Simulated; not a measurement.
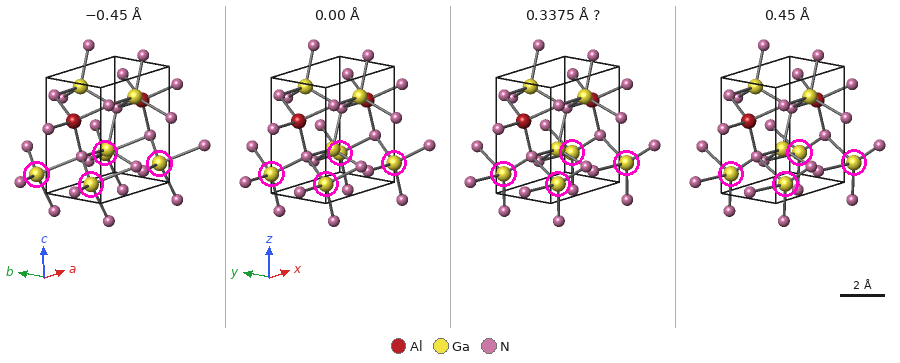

Solid AlGa$_{3}$N$_{4}$ (Pm): a Ga atom (one in each cell of 8 atoms) is moved along Cartesian [1 -1 0], all else fixed. Style: ball-and-stick. Shown: the cell of the calculation, from a free direction. The ringed atoms are those of the scanned coordinate.

These are results of DFT r2SCAN, scalar-relativistic, plane waves, PAW, not measurements. (plane-wave cutoff 500 eV; k-point mesh 6 × 8 × 4; occupations gaussian; smearing width 0.05 eV; no spin polarisation). Energies (free energies at the smearing named) are counted from the relaxed crystal.

```json
{"displacement (Å)": "−0.4500", "energy change (meV/cell)": "1603"}
{"displacement (Å)": "−0.3375", "energy change (meV/cell)": "903"}
{"displacement (Å)": "−0.2250", "energy change (meV/cell)": "402"}
{"displacement (Å)": "−0.1125", "energy change (meV/cell)": "101"}
{"displacement (Å)": "0.0000", "energy change (meV/cell)": "0"}
{"displacement (Å)": "0.1125", "energy change (meV/cell)": "104"}
{"displacement (Å)": "0.2250", "energy change (meV/cell)": "424"}
{"displacement (Å)": "0.3375", "energy change (meV/cell)": "?"}
{"displacement (Å)": "0.3938", "energy change (meV/cell)": "1361"}
{"displacement (Å)": "0.4500", "energy change (meV/cell)": "1810"}
```

Estimate the missing energy from the other rows, and compare with the calculation.

Answer. A straight line between the two neighbours gives 1048 meV/cell. A cubic through the four nearest rows (0.1125, 0.2250, 0.3938, 0.4500) gives, with Lagrange weights, (−0.0667)(104) + (0.3335)(424) + (1.0671)(1361) + (−0.3339)(1810) = 982 meV/cell. The calculation gives 983 meV/cell, so the cubic is 1 meV/cell too low and the straight line 65 meV/cell too high, as the curve bends upwards here.

The whole profile:

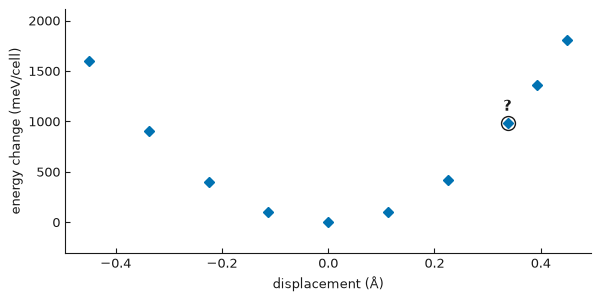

Time and hardware: 10 of the runs behind this (r2SCAN single point; inputs of 8 atoms) took 6.6 to 36 s of wall time each (median 27 s), on 2 threads of AMD EPYC 9R45 (Zen 5) or virtual AMD Turin (Zen 5). Launch command: `dft run input.yaml --threads 2 --pin off --max-ram 5120MiB --backend cpu --events-out ev --progress --plain --runs-dir out`. The hosts were shared, and the program was a development build.
